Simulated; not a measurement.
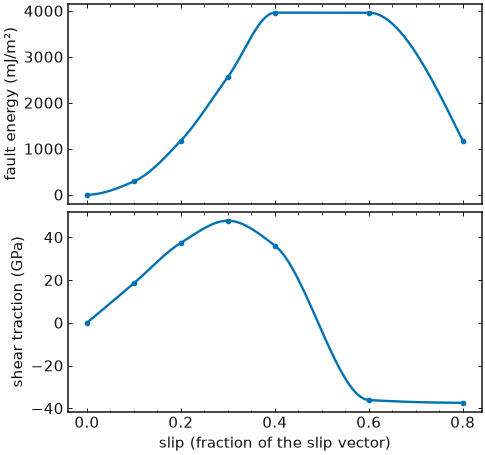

The figure shows the fault energy and shear traction against slip for Mo, space group Im-3m (No. 229).

The given structure:
```yaml
crystal:
  lattice:
    - [-3.16044, 0.00000, 0.00000]
    - [0.00000, -3.16044, 0.00000]
    - [0.00000, 0.00000, 9.48132]
  atoms:
    - { symbol: Mo, position: [0.50000, 0.50000, 0.08332] }
    - { symbol: Mo, position: [0.00000, 0.00000, 0.91665] }
    - { symbol: Mo, position: [0.50000, 0.50000, 0.41665] }
    - { symbol: Mo, position: [0.00000, 0.00000, 0.24998] }
    - { symbol: Mo, position: [0.50000, 0.50000, 0.74998] }
    - { symbol: Mo, position: [0.00000, 0.00000, 0.58332] }
```

How it was computed, with an electronic-structure code: rigid slide of a crystal across a plane by tilting cell vector c, one fault a cell, unrelaxed, by plane-wave density functional theory with PAW datasets, free energies less that of the undisturbed cell; scalar-relativistic. Level: PBE, no spin polarisation.

- wave cutoff: 420 eV
- k mesh: 19×19×7
- occupations: Gaussian
- smearing width: 0.15 eV
- k shift: (0, 0, 0) (mesh steps)
- start: relaxed
- height of the cut: 0 (fraction of cell vector c)
- slip vector: (1, 0) (multiples of cell vectors a and b)

The points at slip 0.6 and 0.8 follow from computed ones by symmetry.

Question: How high is the barrier to slip, and is there a metastable fault?

Answer: The highest fault energy among the points, a lower bound to the barrier to rigid slip along this vector, is 3960 mJ/m² at slip 0.4; no local minimum, hence no metastable fault, shows among the points.

Question: How does the shear traction vary with slip?

Answer: It goes from 0.00 GPa at slip 0.0 to −37.40 GPa at 0.8, not monotonically, with a high of 47.75 GPa at 0.3.

Time and hardware: 5 of the runs behind this (PBE single point; inputs of 6 atoms) took 22 to 96 s of wall time each (median 71 s), on 2 threads of Arm Neoverse V1. Launch command: `dft run input.yaml --threads 2 --pin off --max-ram 5120MiB --backend cpu --events-out ev --progress --plain --runs-dir out`. The hosts were shared with other jobs. The program was a development build.
